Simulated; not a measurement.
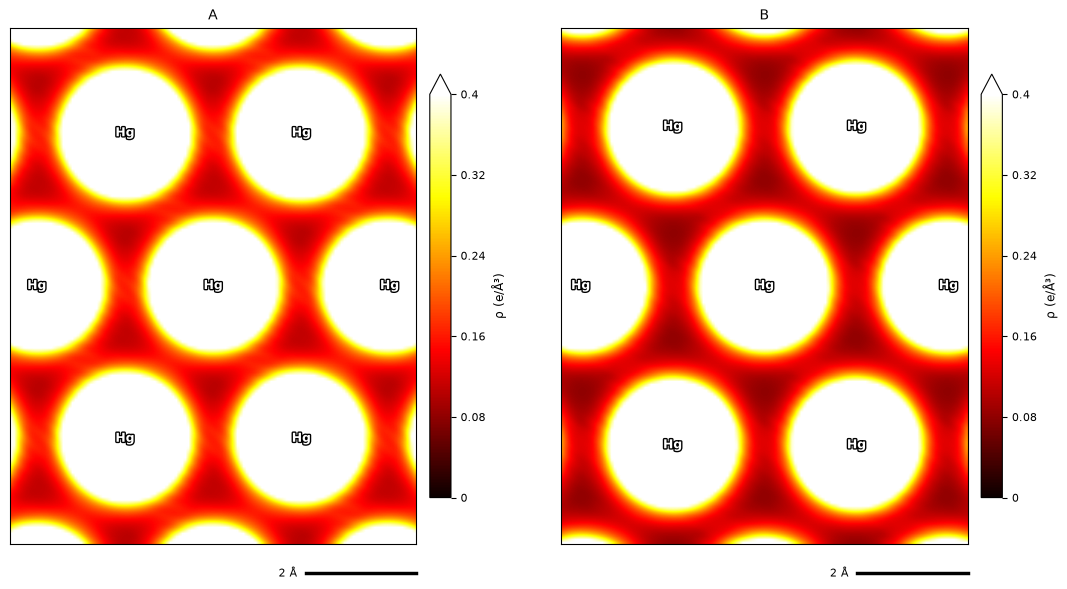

Hg. The valence electron density of two cells that differ in size and shape, on the (001) plane of each (indices in the axes of the calculation cell), at one length scale and on one colour scale; one has 22.5 and the other 25.1 Å³ an atom.

Theory: DFT PBE+D3(BJ), scalar-relativistic, plane waves, PAW.

Core electrons are frozen (PAW), and the valence fields are smoothed inside the atomic spheres.

The larger cell:

```
Hg
1.0
     3.32815    0.00000    0.00000
    -1.66408    2.88227    0.00000
     0.00000    0.00000   10.48558
Hg
4
Direct
  0.00000 0.00000 0.00000
  0.33333 0.66667 0.25000
  0.00000 0.00000 0.50000
  0.66667 0.33333 0.75000
```

The smaller cell: a = 3.192 Å, b = 3.192 Å, c = 10.187 Å, α = 90.00°, β = 90.00°, γ = 120.00°.

Which panel shows the smaller cell, and what does the compression change?

Panel A is the smaller cell, by 11 % in volume. From the larger cell to the smaller, one Hg–Hg contact goes from 3.33 to 3.19 Å, and the density at its midpoint from 0.13 to 0.16 e/Å³; the pressure goes from 0.0 to 4.0 GPa.

Time and hardware: of two timed runs behind this (inputs of 4 atoms), the shorter needed 24 s of wall time and the longer 46 s, on one thread of Intel Xeon 6975P-C (Granite Rapids) or Intel Xeon Platinum 8259CL (Skylake/Cascade Lake). Among them: PBE+D3(BJ) cell relaxation, 24 s. The hosts were shared, and the program was a development build.
